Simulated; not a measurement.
# SiO2 (Ima2): notebook, part 2 of 2

Earlier steps stand in the parts before.

**3. Band structure, r2SCAN**

Input file input.yaml:

```yaml
crystal:
  lattice:
    - [-5.1085, 3.97895, 2.47825]
    - [5.1085, -3.97895, 2.47825]
    - [5.1085, 3.97895, -2.47825]
  atoms:
    - { symbol: Si, position: [0.1434, 0.89817, 0.04157] }
    - { symbol: Si, position: [0.8566, 0.10183, 0.95843] }
    - { symbol: Si, position: [0.1434, 0.60183, 0.74523] }
    - { symbol: Si, position: [0.8566, 0.39817, 0.25477] }
    - { symbol: O, position: [0.90569, 0.90569, 0.0] }
    - { symbol: O, position: [0.90569, 0.40569, 0.5] }
    - { symbol: O, position: [0.0339, 0.70843, 0.82547] }
    - { symbol: O, position: [0.88296, 0.20843, 0.17453] }
    - { symbol: O, position: [0.12464, 0.7359, 0.23008] }
    - { symbol: O, position: [0.50582, 0.89456, 0.76992] }
    - { symbol: O, position: [0.12464, 0.39456, 0.88874] }
    - { symbol: O, position: [0.50582, 0.2359, 0.11126] }
hamiltonian:
  xc: r2scan
  pseudopotentials: { kind: paw }
kpoints:
  mp_grid: { grid: [6, 6, 6] }
  band_path:
    path:
      - [[0.0, 0.0, 0.0], [-0.3088360411, -0.3088360411, 0.3088360411], [-0.4071693623, -0.21050272, 0.21050272], [-0.5, 0.0, 0.0], [-0.25, -0.25, -0.25], [0.0, -0.5, 0.0], [0.3088360411, -0.6911639589, -0.3088360411], [0.5, -0.5, -0.5], [0.0, 0.0, 0.0], [-0.4016666788, 0.4016666788, -0.4016666788], [0.0, 0.0, -0.5], [-0.25, -0.25, -0.25]]
      - [[-0.5928306377, 0.21050272, -0.21050272], [-0.4016666788, 0.4016666788, -0.4016666788]]
      - [[0.4016666788, -0.4016666788, -0.5983333212], [0.5, -0.5, -0.5]]
    npoints: 10
scf:
  occupations: { method: fermi_dirac, width: 0.05 }
  n_extra_bands: 30
output:
  forces: true
  stress: true
  eigenvalues: true
  fatbands: false
```

Potentials or basis: built-in PAW.

Started as:

```console
> dft run input.yaml --threads 4 --pin off --max-ram 11264MiB --backend cpu --events-out ev --progress --plain --runs-dir out
```

Log:

```text
Warning: RAYON_NUM_THREADS=4 ignored (pool sized by the plan → 4); use --threads N
scf.n_extra_bands = 30 over 32 filled bands (N_el = 64.0): the run solves 62 bands
Engine: dft, aarch64-unknown-linux-gnu
Pseudopotentials: kind: paw
Pseudopotential: Si, paw, valence charge 4, recommended cutoff 500 eV (meta_gga), Si.paw
Pseudopotential: O, paw, valence charge 6, recommended cutoff 500 eV (meta_gga), O.paw
Functional definition: r2SCAN
  parameter k0 = 0.174
  parameter k1 = 0.065
  parameter a1 = 4.9479
  exchange = r2scan_x(k0 = k0, k1 = k1, a1 = a1)
  correlation = r2scan_c
Crystal: 12 atoms, lattice volume = 201.496 Å³
Basis set: ecut = 500 eV, 5089 PW (Γ), exchange–correlation on 216×216×216 points (64 copies of the dense FFT grid, shifted against one another)
Bands: 62, of which v1, the nominal top of the filled ones, is band 32 counted from 1 (31 counted from 0)
Symmetry: 4 space group operations
Space group: Ima2 (ITA 46), of the structure as read, at distance tolerance 5.9e-5 Å
k-points: 46 of 216 (time reversal used)
Non-local potential: Si, projectors of the file, l = 0: 2, l = 1: 2, l = 2: 2
Non-local potential: O, projectors of the file, l = 0: 2, l = 1: 2, l = 2: 1
PAW form: soft (Blöchl's): semilocal exchange-correlation on the pseudo side does not see the compensation charge
PAW frozen core: Si, regenerated for the run's functional (the file was generated under x = pbe(κ = 0.804, μ = 0.2195149727645171), c = pbe(β = 0.06672455060314922))
PAW frozen core: O, regenerated for the run's functional (the file was generated under x = pbe(κ = 0.804, μ = 0.2195149727645171), c = pbe(β = 0.06672455060314922))
PAW one-centre angular grid: Si, 302 points (default); XC on 160 Gauss nodes
PAW one-centre angular grid: O, 302 points (default); XC on 160 Gauss nodes
Initial density: superposition of atomic densities (neutral atoms: chi_scale 0, normalization atom), corrected by the library's trained network
Initial wavefunctions: pseudopotential atomic-orbital guess
Functional: x = r2scan, c = r2scan; τ floored in thin density (d = 2e-4 eV/Å³)
SCF iter   1: F=—  HF=-7119.734676 eV  |F-HF|=—  |Δ(HF+E_count)|=         —  Δρ=6.59e-3  dr2=9.03e-2  dr2_τ=1.04e0  ethr=1.77e-3  ⟨swp⟩=6.1  Hψ=14685  notcnv=0  defer=761
preconditioner: auto → Resta (q_TF=auto, 2.254 Å⁻¹)  ε∞=2.0  [insulator: Δε(μ)=6.589 eV  Ē_g=20.588 eV  σ=0.050 eV  W_gap=1.00  n_scr=44 (ndim 8)  ℏωp=20.9 eV  f_vac=0.319  D(μ)=0.00/eV (n_scr^D=0)  ε∞_Penn≈2.0  vacuum switching on, ρ_ref=3.1e-2 e/Å³]
SCF iter   2: F=—  HF=-7120.066309 eV  |F-HF|=—  |Δ(HF+E_count)|=   3.32e-1  Δρ=4.12e-3  dr2=2.03e-2  dr2_τ=2.18e-3  ethr=1.41e-4  ⟨swp⟩=3.0  Hψ=5379  notcnv=0  defer=1054
SCF iter   3: F=—  HF=-7120.067595 eV  |F-HF|=—  |Δ(HF+E_count)|=   1.29e-3  Δρ=8.47e-4  dr2=1.12e-3  dr2_τ=2.45e-4  ethr=3.18e-5  ⟨swp⟩=3.0  Hψ=3417  notcnv=0  defer=1054
SCF iter   4: F=—  HF=-7120.067662 eV  |F-HF|=—  |Δ(HF+E_count)|=   6.74e-5  Δρ=2.47e-4  dr2=7.50e-5  dr2_τ=1.41e-5  ethr=1.74e-6  ⟨swp⟩=2.0  Hψ=3422  notcnv=0  defer=1054
SCF iter   5: F=—  HF=-7120.067846 eV  |F-HF|=—  |Δ(HF+E_count)|=   1.83e-4  Δρ=7.84e-5  dr2=4.49e-6  dr2_τ=1.12e-6  ethr=1.17e-7  ⟨swp⟩=2.0  Hψ=3970  notcnv=0  defer=1054
SCF iter   6: F=—  HF=-7120.067849 eV  |F-HF|=—  |Δ(HF+E_count)|=   3.03e-6  Δρ=2.17e-5  dr2=8.37e-7  dr2_τ=4.74e-8  ethr=7.01e-9  ⟨swp⟩=2.0  Hψ=3012  notcnv=0  defer=1054
SCF iter   7: F=-7120.067849 eV  HF=-7120.067849 eV  |F-HF|=1.21e-8  |Δ(HF+E_count)|=   1.88e-7  Δρ=3.88e-6  dr2=2.33e-8  dr2_τ=1.03e-9  ethr=1.56e-10  ⟨swp⟩=13.4  Hψ=20896  notcnv=0
SCF 1 converged in 7 iterations: F = -7120.067849 eV  dr2 = 2.33e-8
NSCF: frozen V_eff on 133 k-points
SCF converged after 7 iterations
Free energy (F): -7120.067849 eV
Harris-Foulkes:  -7120.067849 eV  (|F-HF|=1.21e-8)
Internal energy: -7120.067849 eV  (E = F + TS)
E sigma→0 (E₀):  -7120.067849 eV
Fermi energy:    2.820761 eV
--- Per-component energies (eV) ---
  E_band       = -486.508650
  E_kinetic    = 1618.196081
  E_local      = -5713.576733  (includes V_loc(G=0)·N_el)
  E_nonlocal   = 471.380550
  E_hartree    = 2223.487373
  E_xc         = -800.002824
  E_vxc        = -1059.472932  (∫ρ·V_xc dr)
  E_paw        = -3366.698513  (= ΣΔE_a)
  E_vpaw       = -317.116614  (= ΣTr[D̂ρ^β])
  E_aug_tail   = 0.008366  (compensation charges beyond the density's cutoff)
  E_vtau       = 67.101476  (kinetic-family band-sum trace: ∫τ·v_τ [+ j·A + Jᵃ·Aᵃ] dr)
  E_ewald      = -1552.300889
  E_core_change = -0.561259  (= ΣΔE_core)
  E_smearing   = -0.000000  (= −TS)
  E_closure    = -0.000000  (closes the sum)
  Σ components = -7120.067849   (vs F -7120.067849, Δ=0.00e0)
--- Forces (eV/Å), atoms counted from 1 ---
  atom   1  Si     0.18376328    -0.13689409     0.01084272
  atom   2  Si    -0.18376328     0.13689409     0.01084272
  atom   3  Si    -0.18376328    -0.13689409     0.01084272
  atom   4  Si     0.18376328     0.13689409     0.01084272
  atom   5  O      0.00000000     0.00000000     0.39789458
  atom   6  O      0.00000000     0.00000000     0.39789458
  atom   7  O      0.00000000    -0.00360828    -0.04803772
  atom   8  O      0.00000000     0.00360828    -0.04803772
  atom   9  O     -0.01114944    -0.15284589    -0.18576700
  atom  10  O      0.01114944     0.15284589    -0.18576700
  atom  11  O      0.01114944    -0.15284589    -0.18576700
  atom  12  O     -0.01114944     0.15284589    -0.18576700
  max |Σ_I F_I| component: 1.66e-5 eV/Å
--- Stress (GPa, compression-positive) ---
       -0.841579       0.000000       0.000000
        0.000000      -0.398942       0.000000
        0.000000       0.000000      -1.489818
  P = ⅓ Tr σ = -0.9101 GPa (-9.101 kbar)
--- Band table (eV; the first three rows and the last of 46) ---
  k-point 0: bands = ["-20.8658", "-19.8991", "-19.4092", "-19.3822", "-18.8588", "-18.8047", "-18.7913", "-18.7468", "-8.6893", "-8.4727", "-8.0184", "-6.1206", "-6.0680", "-5.7696", "-5.7575", "-5.2354", "-4.0557", "-3.3719", "-3.0750", "-2.8467", "-2.5066", "-2.3672", "-2.3072", "-2.1492", "-2.0064", "-1.8074", "-1.7526", "-1.5718", "-1.3699", "-1.2015", "-0.9467", "-0.7817", "5.9699", "9.5197", "9.5575", "9.7272", "9.9133", "10.1263", "10.1716", "10.2666", "10.5534", "11.3694", "11.5755", "11.5993", "11.8475", "12.1628", "13.2031", "13.3016", "13.8002", "13.8046", "14.0389", "14.0536", "14.2894", "14.9013", "15.1256", "15.4951", "15.9585", "16.0089", "16.0380", "16.3557", "16.6021", "17.1259"]
  k-point 1: bands = ["-20.8351", "-19.9864", "-19.4899", "-19.2471", "-18.8490", "-18.8110", "-18.7852", "-18.7487", "-8.8829", "-8.4779", "-7.7701", "-6.1540", "-6.0311", "-5.7864", "-5.7259", "-5.2821", "-4.0370", "-3.3854", "-3.0689", "-2.8442", "-2.5240", "-2.4144", "-2.3613", "-2.1599", "-2.0186", "-1.8141", "-1.7973", "-1.4955", "-1.3900", "-1.1623", "-0.9350", "-0.7497", "6.1438", "8.9941", "9.6274", "9.6863", "9.8158", "10.1548", "10.2489", "10.6023", "10.7287", "11.0417", "11.5092", "11.7773", "11.9273", "12.2663", "13.1403", "13.2723", "13.4348", "13.5625", "14.1736", "14.4847", "14.5376", "14.7541", "15.1448", "15.1652", "16.0050", "16.0309", "16.2037", "16.3199", "16.7170", "17.2949"]
  k-point 2: bands = ["-20.7575", "-20.1573", "-19.5207", "-19.1332", "-18.8216", "-18.8168", "-18.7792", "-18.7549", "-9.1293", "-8.4727", "-7.4143", "-6.2354", "-5.9497", "-5.7957", "-5.6648", "-5.4040", "-3.9891", "-3.4206", "-3.0373", "-2.8294", "-2.6977", "-2.5160", "-2.3194", "-2.1887", "-2.0349", "-1.8939", "-1.7977", "-1.4652", "-1.3331", "-1.1458", "-0.8697", "-0.7005", "6.6145", "8.2010", "9.6064", "9.7252", "9.7657", "10.2323", "10.3222", "10.6168", "10.9208", "11.0462", "11.4654", "11.8345", "12.0653", "12.5037", "12.7209", "13.2036", "13.2630", "13.5754", "14.2519", "14.3871", "14.6276", "14.8248", "15.0715", "15.4675", "15.8971", "16.0560", "16.2150", "16.6143", "17.0193", "17.1737"]
  k-point 45: bands = ["-20.4750", "-20.3963", "-19.8841", "-18.8407", "-18.8074", "-18.7741", "-18.7724", "-18.7582", "-9.7301", "-7.8323", "-6.8581", "-6.6820", "-6.1650", "-5.8047", "-5.6283", "-5.2156", "-3.8852", "-3.6498", "-3.0340", "-2.9358", "-2.6715", "-2.6103", "-2.4809", "-2.2444", "-1.9779", "-1.9075", "-1.7329", "-1.5494", "-1.4936", "-1.0919", "-0.6076", "-0.5846", "7.9295", "7.9555", "8.5733", "8.9361", "9.6654", "10.0233", "10.7414", "11.1659", "11.2472", "11.2497", "11.4660", "11.6705", "12.4623", "12.4858", "12.6347", "12.7416", "13.5525", "13.7573", "13.9027", "13.9708", "14.3292", "14.4301", "15.1863", "15.6841", "15.8826", "16.0897", "16.4263", "16.4723", "16.6927", "16.9119"]
```

Wall time 76 s (4 threads of Arm Neoverse V1, shared host); peak memory 1.7 GiB.

Results:

* Free energy: -7120.0678 eV
* Pressure: -0.9 GPa
* Largest force: 0.398 eV/Å
* Band gap on the k mesh: 6.47 eV, indirect (least direct gap 6.75 eV)
* Band gap along the path: 6.47 eV, indirect (least direct gap 6.75 eV)

Forces in eV/Å, atoms in the order of the input:
```
Si   0.184 -0.137  0.011
Si  -0.184  0.137  0.011
Si  -0.184 -0.137  0.011
Si   0.184  0.137  0.011
O    0.000  0.000  0.398
O    0.000  0.000  0.398
O    0.000 -0.004 -0.048
O    0.000  0.004 -0.048
O   -0.011 -0.153 -0.186
O    0.011  0.153 -0.186
O    0.011 -0.153 -0.186
O   -0.011  0.153 -0.186
```

Levels at the corners of the path, in eV from the valence-band top:
```csv
point,band 29,band 30,band 31,band 32,band 33,band 34,band 35,band 36
Γ,-0.87,-0.70,-0.45,-0.28,6.47,10.02,10.06,10.23
X,-0.94,-0.90,-0.23,-0.06,9.14,9.20,9.37,9.68
L,-0.96,-0.85,-0.30,-0.03,9.08,9.20,9.43,9.56
T,-0.93,-0.78,-0.46,0.00,8.83,9.40,9.77,9.79
W,-0.92,-0.92,-0.17,-0.17,9.23,9.23,9.57,9.57
R,-0.90,-0.90,-0.16,-0.16,8.89,8.89,9.92,9.92
X1,-0.94,-0.90,-0.23,-0.06,9.14,9.20,9.37,9.68
Z,-0.99,-0.59,-0.11,-0.08,8.43,8.46,9.07,9.44
Γ,-0.87,-0.70,-0.45,-0.28,6.47,10.02,10.06,10.23
Y,-0.89,-0.61,-0.18,-0.08,8.37,8.56,8.63,9.89
S,-0.72,-0.71,-0.32,-0.18,7.61,8.10,10.07,10.27
W,-0.92,-0.92,-0.17,-0.17,9.23,9.23,9.57,9.57
L1,-0.96,-0.85,-0.30,-0.03,9.08,9.20,9.43,9.56
Y,-0.89,-0.61,-0.18,-0.08,8.37,8.56,8.63,9.89
Y1,-0.89,-0.61,-0.18,-0.08,8.37,8.56,8.63,9.89
Z,-0.99,-0.59,-0.11,-0.08,8.43,8.46,9.07,9.44
```

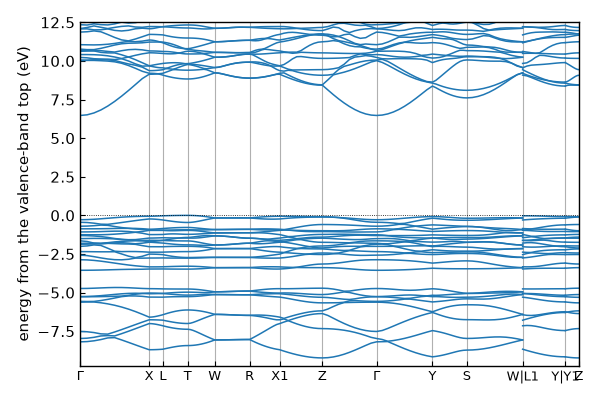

Bands along the path. Deeper bands lie below the picture.

Caveat: the PAW data sets come from PBE, with cores solved anew for the run's functional, which leaves a small shift of forces and pressure. r2SCAN opens gaps a little over a GGA but as a rule still falls short of measured ones.
